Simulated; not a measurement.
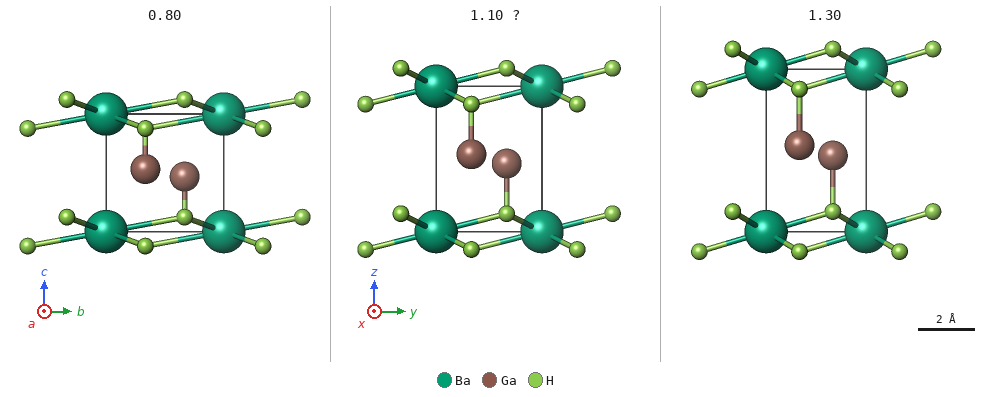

Energy scan for solid BaGa$_{2}$H$_{2}$ (P-3m1), in which the ratio of the cell's length along z to its lengths across, counted as 1 for the reference, is changed at fixed volume (a c/a path), with the atoms kept at their fractional coordinates. x, y and z are the Cartesian axes of the input. Style: ball-and-stick. Shown: the cell of the calculation, repeated 2 × 1 × 1 with one cell outlined, along the a axis.

All numbers below come from an electronic-structure code, DFT r2SCAN, scalar-relativistic, plane waves, PAW. Settings: plane-wave cutoff 500 eV; k-point mesh 12 × 12 × 12; occupations gaussian; smearing width 0.15 eV; no spin polarisation. Energies (free energies at the smearing named) are counted from the cell as listed in its source, which wasn't relaxed.

| axial ratio over its reference value | ΔE (meV/atom) |
| --- | --- |
| 0.80 | 222.3 |
| 0.85 | 114.8 |
| 0.92 | 29.0 |
| 0.96 | 6.8 |
| 1.00 | 0.0 |
| 1.05 | 9.6 |
| 1.10 | ? |
| 1.20 | 119.6 |
| 1.30 | 228.7 |

Question: Estimate the missing energy from the other rows, and compare with the calculation.

Answer: A straight line between the two neighbours gives 46.3 meV/atom. A cubic through the four nearest rows (1.00, 1.05, 1.20, 1.30) gives, with Lagrange weights, (−0.3333)(0.0) + (1.0667)(9.6) + (0.3333)(119.6) + (−0.0667)(228.7) = 34.8 meV/atom. The calculation gives 35.2 meV/atom, so the cubic is 0.4 meV/atom too low and the straight line 11.1 meV/atom too high, as the curve bends upwards here.

The whole profile:

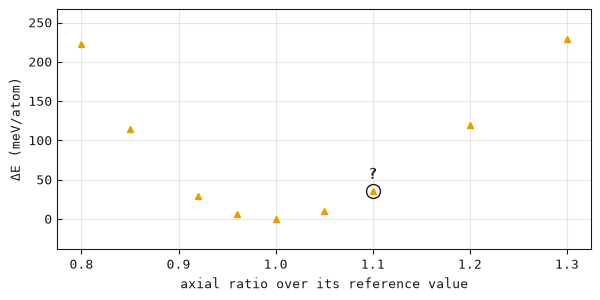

Run times: 9 of the runs behind this (r2SCAN single point; inputs of 5 atoms) took 57 to 77 s of wall time each (median 69 s), on one thread of Arm Neoverse V1. Launch command: `dft run input.yaml --threads 1 --pin off --max-ram 2560MiB --backend cpu --events-out ev --progress --plain --runs-dir out`. The hosts were shared, and the program was a development build.
